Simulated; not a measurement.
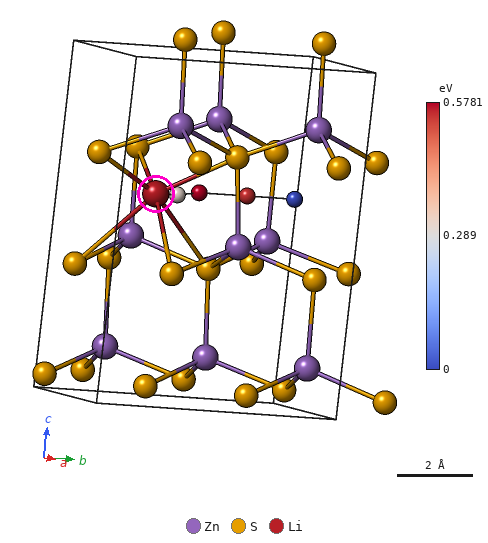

A nudged-elastic-band calculation for a defect cell of composition LiZn$_{9}$S$_{9}$ (cell charge +1) (19 atoms in the cell). Images are numbered from 0 (start) to 4 (end). The start is drawn whole; smaller spheres mark the moving atoms (Li) in the later images, joined by lines and coloured by the energy of the image relative to the start. Style: ball-and-stick. Shown: the reduced simulation cell (origin moved), from a free direction. The moving atom is ringed, with any periodic copies. Lengths and directions refer to the drawn axes. Bonds to atoms that aren't drawn are left out.

All numbers below come from DFT PBE, scalar-relativistic, plane waves, PAW. Set-up: plane-wave cutoff 420 eV; k-point mesh 2 × 2 × 2; Gaussian smearing 0.02 eV; 3 movable images; climbing image.

Q: What moves, how far, and at what cost in energy?

A: The Li atom travels furthest, 3.85 Å from end to end, along [−1 2 0], on a path that bends up to 0.74 Å away from the straight line. At the highest image its nearest neighbour (S) is 2.21 Å away, against 2.47 Å at the start, and the surrounding atoms stand up to 0.28 Å off the mean of their end positions. The two ends have the same energy, and the highest point, image 2, lies 0.58 eV above the start. The band converged in 12 iterations. The largest component of the band force went from 13 to 0.029 eV/Å. The climbing image converged on the top of the path. Its curvatures weren't checked.

Limits of the set-up: the periodic images lie only 6.7 Å apart, so the values are limited by the cell's size; the cell is charged, on a uniform background, and energies carry no finite-size correction.

The run took 120 s on 4 threads of INTEL(R) XEON(R) PLATINUM 8581C CPU @ 2.10GHz (Emerald Rapids), on a shared host, peak memory 1.9 GiB.
